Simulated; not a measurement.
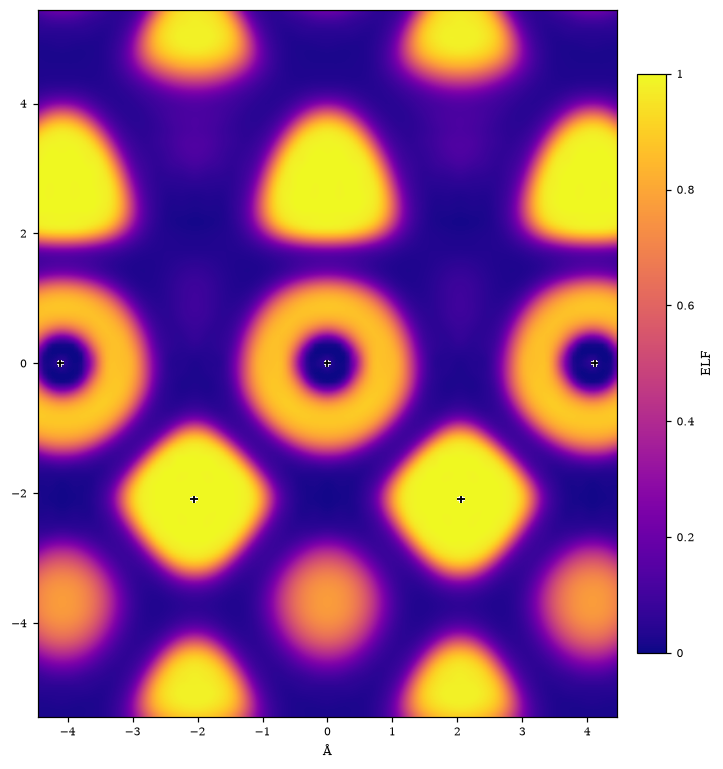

The ELF on a plane through atoms (crosses mark nuclei in the plane).

Theory: DFT PBEsol, scalar-relativistic, plane waves, PAW.

Candidates:
A. BaH2, a = 6.64 Å, b = 4.11 Å, c = 7.71 Å, α = 90.00°, β = 90.00°, γ = 90.00°. Space group Pnma.
B. RbCl, a = 6.61 Å, b = 6.61 Å, c = 6.61 Å, α = 90.00°, β = 90.00°, γ = 90.00°. Space group Fm-3m; changed on purpose from its base cell (volume × 1.03).
C. SnAs, a = 5.60 Å, b = 5.60 Å, c = 5.60 Å, α = 90.00°, β = 90.00°, γ = 90.00°. Space group Fm-3m; changed on purpose from its base cell (volume × 0.94); computed pressure about 5 GPa in this cell; computed without spin polarisation.

Which candidate gave the map?

Answer. Candidate A: BaH2 on the (101) plane of the conventional cell, which holds Ba and H.

Timing: 3 timed runs behind this (inputs of 2 to 12 atoms) needed 3.4 to 37 s of wall time each, on 1 to 8 threads of various AMD EPYC and Intel Xeon processors. The hosts were shared with other jobs. The program was a development build.
